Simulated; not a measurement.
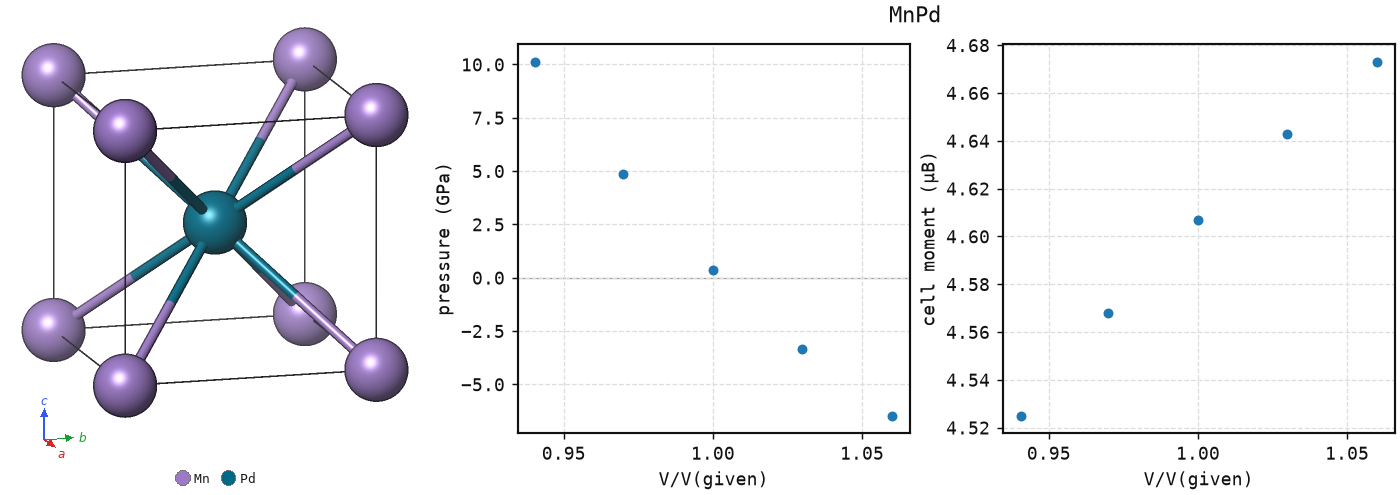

The picture above shows the pressure and cell moment against V/V(given) for MnPd, space group Pm-3m (No. 221). The conventional cell is drawn beside the plot.

Starting cell:
```xyz
2
Lattice="3.1101 0.0000 0.0000 0.0000 3.1101 0.0000 0.0000 0.0000 3.1101" Properties=species:S:1:pos:R:3 pbc="T T T"
Mn    0.0000    0.0000    0.0000
Pd    1.5551    1.5551    1.5551
```

Method: periodic Kohn-Sham DFT of a crystal at fixed atoms, scaled to the stated factor times the given cell; pressure positive in compression. Level: r2SCAN, collinear spin. The state reached is ferromagnetic.

method frozen-core PAW; relativity scalar; k mesh 11×11×11; occupations Fermi–Dirac; smearing width 0.05 eV; wave cutoff 500 eV; PAW set soft_2.

V(given) is 15.04 Å³/atom.

Read off the course of the pressure.

It falls from 10.1 GPa at V/V(given) 0.941 to −6.5 GPa at 1.060, and changes sign near 1.003.

How does the cell moment vary with V/V(given)?

It rises from 4.525 μB at V/V(given) 0.941 to 4.673 μB at 1.060.

What does the calculation give for the volume at zero pressure from a fit of the pressures?

15.1 Å³/atom.

Keep in mind: PAW files made with PBE; the moment on Mn can depend on the start.

Time and hardware: 5 timed runs behind this (inputs of 2 atoms) took 10 to 17 s of wall time each (median 11 s), on one thread (processor not recorded). Launch command: `dft run input.yaml --threads 1 --pin off --max-ram 3072MiB --backend cpu --events-out ev --progress --plain --runs-dir out`. The program was a development build.
